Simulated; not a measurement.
# Calculations on Sn

Part 1: Relaxation

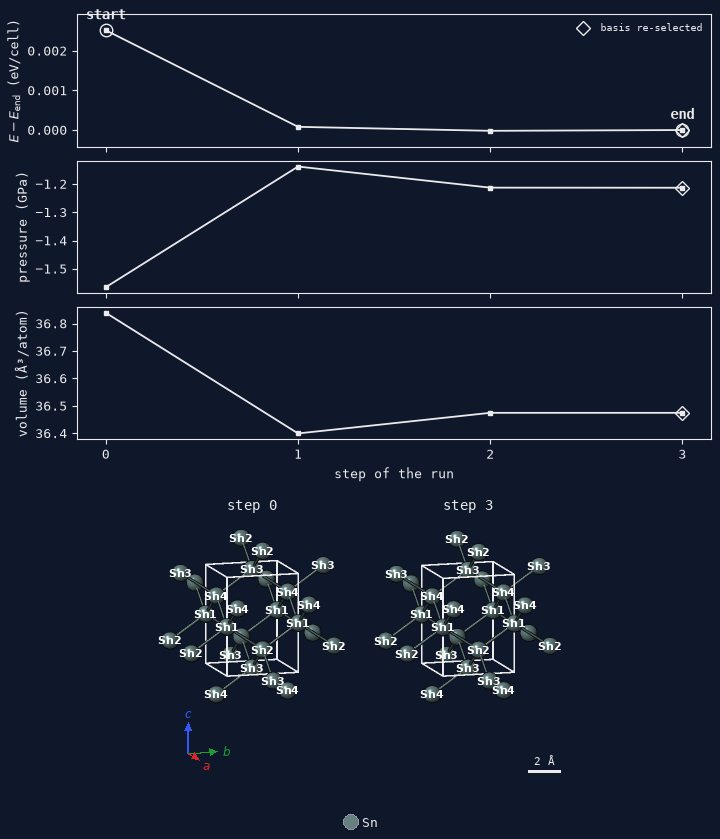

First and last geometry of a relaxation of solid Sn (set up in I4_1/amd), with the history of the run. The picture is a ball-and-stick view of the cell of the calculation, seen slightly off an axis.

Case: biaxial strain in the a-b plane of +3.0 %; c and atoms relaxed.

Method: DFT r2SCAN, scalar-relativistic, plane waves, PAW. Set-up: plane-wave cutoff 500 eV; k-point mesh 12 × 12 × 8; occupations gaussian; smearing width 0.1 eV; no spin polarisation; cell relaxed at fixed a, b, gamma; force threshold 0.008 eV/Å; at most 40 steps.

> What do the curves and the structures tell?

It converged. After 2 accepted moves (3 points after the start) the energy has fallen by 2.5 meV per cell of the calculation. All forces vanish by symmetry, so only the cell relaxes. Pressure: −1.57 GPa at the start and −1.21 GPa at the end. At 1 point the geometry stayed and the basis and grid were re-selected for the new cell (energy shift of less than 0.05 meV per cell of the calculation at most each time). The atoms keep their places relative to the cell (all moves are under 0.005 Å). Cell: a = b unchanged at 4.781 Å, c 6.446 → 6.383 Å (−1.0 %). Volume −1.0 %. Among the contacts that change: Sn1–Sn2 2.883 → 2.874 Å. The space group stays I4_1/amd (No. 141). Cost: 3.3 min on 1 thread of Intel(R) Xeon(R) Platinum 8488C (Sapphire Rapids) (shared host), peak memory 1.1 GiB.

| step | E − E(0), meV/atom | pressure, GPa | volume, Å³/atom | note |
| --- | --- | --- | --- | --- |
| 0 | 0.00 | -1.57 | 36.839 |  |
| 1 | -0.61 | -1.14 | 36.399 |  |
| 2 | -0.63 | -1.21 | 36.475 |  |
| 3 | -0.63 | -1.21 | 36.475 | same geometry, new basis |

Part 2: Relaxation

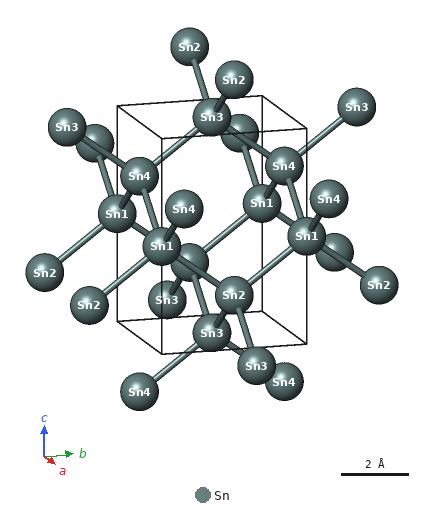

Crystalline Sn (set up in I4_1/amd), before the relaxation. A ball-and-stick model of the cell of the calculation, seen slightly off an axis.

Case: biaxial strain in the a-b plane of -2.0 %; c and atoms relaxed.

Computed with DFT r2SCAN, scalar-relativistic, plane waves, PAW.

Input file:
```yaml
crystal:
  lattice:
    - [3.2166205703, 3.2166205703, 0.0]
    - [-3.2166205703, 3.2166205703, 0.0]
    - [0.0, 0.0, 6.6433061575]
  atoms:
    - { symbol: Sn, position: [0.0, 0.0, 0.5] }
    - { symbol: Sn, position: [0.0, 0.5, 0.25] }
    - { symbol: Sn, position: [0.5, 0.5, 0.0] }
    - { symbol: Sn, position: [0.5, 0.0, 0.75] }
basis:
  ecutwfc: 500
kpoints:
  mp_grid: { grid: [12, 12, 8] }
hamiltonian:
  xc: r2scan
scf:
  occupations: { method: gaussian, width: 0.1 }
output:
  forces: true
  stress: true
  eigenvalues: true
relax:
  adjacent_minimum: "off"
  f_tol: 0.008
  max_steps: 40
  cell: { stress_tol: 0.015, fix: [a, b, gamma] }
```

Launched with:
```bash
dft run input.yaml --threads 1 --pin off --max-ram 2560MiB --backend cpu --events-out ev --progress --plain --runs-dir out
```

Where does the relaxation end?

After 2 accepted moves (3 points after the start) the energy has fallen by 1.5 meV per cell of the calculation. All forces vanish by symmetry, so only the cell relaxes. The pressure goes from 1.35 to 1.01 GPa. At 1 point the geometry stayed and the basis and grid were re-selected for the new cell (energy shift of less than 0.05 meV per cell of the calculation at most each time). The atoms keep their places relative to the cell (all moves are under 0.005 Å). Cell: a = b unchanged at 4.549 Å, c 6.643 → 6.689 Å (+0.7 %). Volume +0.7 %. Near-neighbour distances that change, for instance: Sn1–Sn2 2.816 → 2.823 Å. The space group stays I4_1/amd (No. 141). The run took 3.4 min on 1 thread of Intel(R) Xeon(R) Platinum 8488C (Sapphire Rapids), with other jobs on the host, peak memory 1.1 GiB.

Part 3: Series

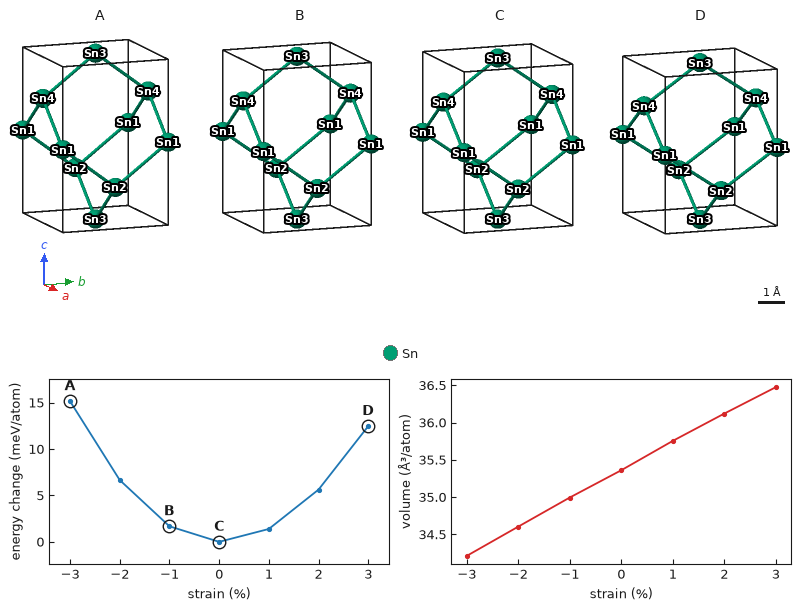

Members of a series of calculations on crystalline Sn (set up in Fd-3m), marked on the first curve. Style: ball-and-stick. Shown: the cell of the calculation, slightly off an axis.

All numbers below come from DFT r2SCAN, scalar-relativistic, plane waves, PAW. Settings: plane-wave cutoff 500 eV; k-point mesh 12 × 12 × 8; occupations gaussian; smearing width 0.1 eV; no spin polarisation.

**Which kind of strain is it, and how does the structure respond?**

Biaxial strain in the a–b plane, c and atoms relaxed. A (strain −3.0 %): energy change 15.2 meV/atom, volume 34.21 Å³ per atom. B (strain −1.0 %): energy change 1.7 meV/atom, volume 34.99 Å³ per atom. C (strain 0.0 %): energy change 0.0 meV/atom, volume 35.36 Å³ per atom. D (strain 3.0 %): energy change 12.5 meV/atom, volume 36.47 Å³ per atom. The rest compares A with D. Cell: a = b 4.503 → 4.781 Å (+6.2 %), c 6.750 → 6.383 Å (−5.4 %). Volume +6.6 %. Near-neighbour distances before and after: Sn–Sn 2.814 → 2.874 Å.
